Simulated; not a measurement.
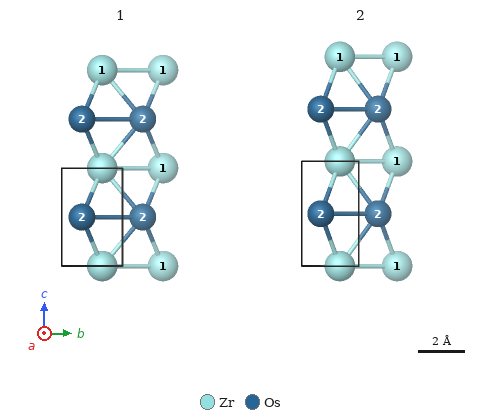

Two geometries of crystalline ZrOs (a generated structure, set up in P-6m2), drawn at one scale. One is the start of a relaxation, the other its converged end. The picture is a ball-and-stick view of the cell of the calculation, repeated 1 × 2 × 2 with one cell outlined, seen along the a axis.

Computed with DFT PBE, scalar-relativistic, plane waves, PAW. (plane-wave cutoff 420 eV; k-point mesh 18 × 18 × 10; occupations gaussian; smearing width 0.1 eV; no spin polarisation; cell and atoms relaxed; force threshold 0.01 eV/Å; at most 60 steps)

Question: Which one is relaxed?

Answer: Structure 1 is the relaxed one. Case: Ru → Zr on all its sites, cell and atoms relaxed. After 4 accepted moves (5 points after the start) the energy has fallen by 0.173 eV per cell of the calculation. All forces vanish by symmetry, so only the cell relaxes. Pressure: 5.86 GPa at the start and 0.02 GPa at the end. The SCF was repeated once at an unchanged geometry on a basis and grid sized afresh for the cell, which shifted the energy by 0.9 meV per cell of the calculation at most. No atom moves by more than 0.005 Å relative to the cell. The drawn cell changes as follows: a = b 2.920 → 3.101 Å (+6.2 %), c 4.621 → 4.327 Å (−6.4 %); the volume changes by +5.6 %. Among the contacts that change: Os2–Os2 2.920 → 3.101 Å, Zr1–Zr1 2.920 → 3.101 Å, Zr1–Os2 2.860 → 2.808 Å. The space group stays P-6m2 (No. 187). The run took about 110 core-seconds on a shared host.
